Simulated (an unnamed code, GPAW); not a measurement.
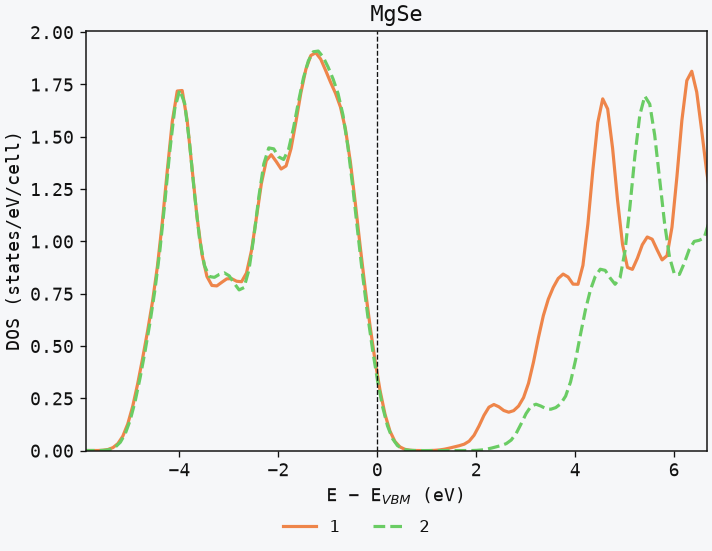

Total densities of states of rocksalt MgSe, space group Fm-3m (No. 225), 2 atoms in the primitive cell (cubic a = 5.451 Å), by two methods on the same cell. The DOS curves are built from the levels of the k mesh with Gaussians 0.55 eV wide, which also blur the band edges; ripples of that width can come from the mesh. Each is counted from its own valence-band top.

### Which curve is which? The methods: LDA (unnamed-code LAPW), r2SCAN (GPAW).

1 is LDA (unnamed-code LAPW); 2 is r2SCAN (GPAW). LDA (unnamed-code LAPW) gives a gap of 1.66 eV and r2SCAN (GPAW) gives a gap of 2.51 eV.

Settings. LDA (unnamed-code LAPW): all-electron LAPW, no spin polarisation, no spin-orbit coupling, 8×8×8 k mesh, Fermi-Dirac smearing of 0.05 eV (unnamed code). r2SCAN (GPAW): GPAW PAW data sets (gpaw-data 1.2.1), no spin polarisation, no spin-orbit coupling, 8×8×8 k mesh, 800 eV cutoff, Fermi-Dirac smearing of 0.05 eV (GPAW 26.7.0).

Gaps are the smallest over all k points computed. The two runs differ in program as well. Spin-orbit coupling is left out, which matters for Se. LDA, GGA and most meta-GGA functionals understate gaps. r2SCAN (GPAW): the PAW data sets were made with another functional.

Wall-clock times with 2 atoms in the input: LDA band structure in the unnamed code, 2.1 s on one thread of AMD EPYC 9R45 (Zen 5). The times give a sense of scale. The hosts were shared with other jobs. The unnamed code was a development build.
